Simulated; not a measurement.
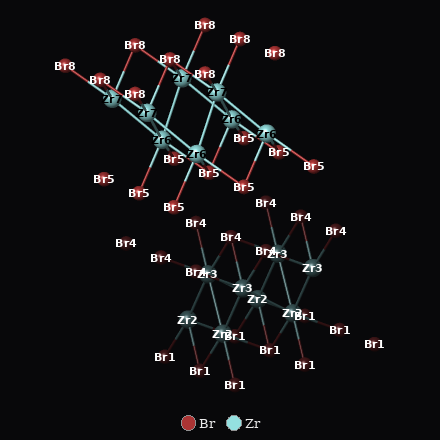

The system is a bilayer of two ZrBr sheets, the upper one turned by 180 degrees about the normal (8 atoms in the cell); the picture shows the structure at the first grid point; the lower layer is drawn fainter. The upper layer of a bilayer is slid over the lower one; relaxed at each slide: nothing; the origin of the map has Br5 above Br4; the distance between the facing planes is held at 3.48 Å. Places are given modulo a cell vector. The map is drawn in real space over the plane of the slide. The grid has 6 × 6 points; 7 points were computed and 29 follow by symmetry. All energies are given in meV/Å² relative to the lowest grid point. At a held distance the lowest stacking need not be the one that binds best once the distance relaxes. Level of theory: DFT PBE+D3(BJ), scalar-relativistic, plane waves, PAW. Settings: cutoff 420 eV, k-mesh 12×12×1, gaussian smearing 0.1 eV, no spin polarisation.

Its coordinates:

```
CELL_PARAMETERS angstrom
3.49038 0.00000 0.00000
-1.74519 3.02276 0.00000
0.00000 0.00000 29.75698
ATOMIC_POSITIONS crystal
Br 0.00000 0.00000 0.15123
Zr 0.33334 0.66668 0.21495
Zr 0.66667 0.33334 0.29345
Br 0.00000 0.00000 0.35718
Br 0.00000 0.00000 0.47412
Zr 0.66666 0.33332 0.53785
Zr 0.33333 0.66666 0.61635
Br 0.00000 0.00000 0.68008
```

Range: slide of the upper layer along the first cell vector from 0.000 to 0.833; slide of the upper layer along the second cell vector from 0.000 to 0.833.

**What landscape does the calculation give?**

The lowest grid point is at (2/6, 4/6) of the cell vectors; the map holds 2 wells of about this depth. The highest grid point, (0/6, 0/6) of the cell vectors, lies 4.64 meV/Å² above the lowest. On the interpolated surface the easiest way out of the lowest well to a well of about the same depth near (4/6, 2/6) of the cell vectors passes a barrier of about 0.46 meV/Å². Facing atoms of the upper layer at the lowest point: Br above Zr of a deeper plane, the Zr behind them above Br; at the highest: Br above Br, the Zr behind them above Zr.

| second ↓, first → | 0/6 | 1/6 | 2/6 | 3/6 | 4/6 | 5/6 |
| --- | --- | --- | --- | --- | --- | --- |
| 5/6 | 3.57 | 1.99 | 0.48 | 0.48 | 1.99 | 3.57 |
| 4/6 | 1.47 | 0.48 | 0.00 | 0.48 | 1.47 | 1.99 |
| 3/6 | 0.46 | 0.48 | 0.48 | 0.46 | 0.48 | 0.48 |
| 2/6 | 1.47 | 1.99 | 1.47 | 0.48 | 0.00 | 0.48 |
| 1/6 | 3.57 | 3.57 | 1.99 | 0.48 | 0.48 | 1.99 |
| 0/6 | 4.64 | 3.57 | 1.47 | 0.46 | 1.47 | 3.57 |

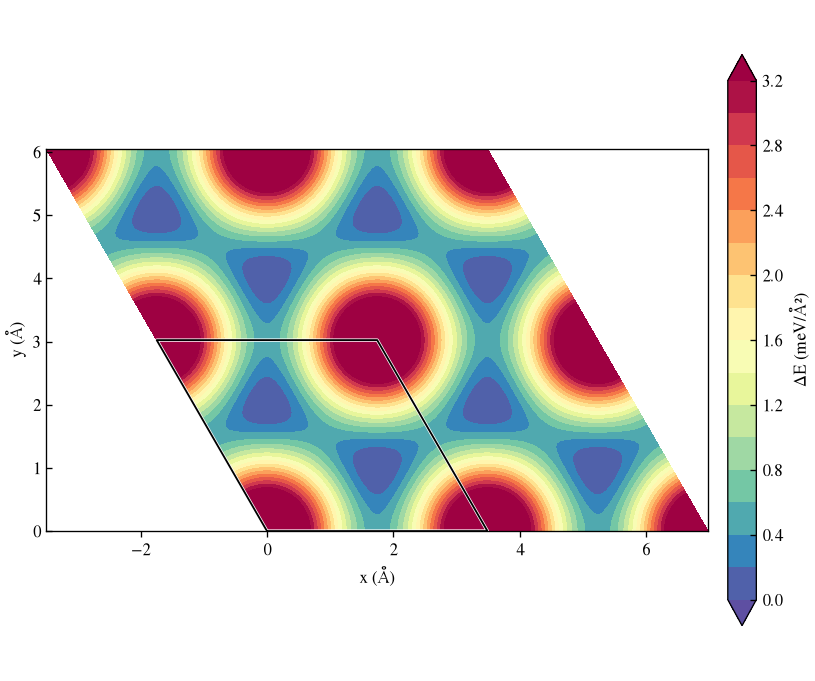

The picture shows filled contours, the outline of one cell of the 2 × 2 shown, one colour for all values above the top of the scale. Between grid points the surface is interpolated.

The whole map (7 points run) took 3.7 min on 1 thread of Intel(R) Xeon(R) 6975P-C (Granite Rapids), on a shared host.
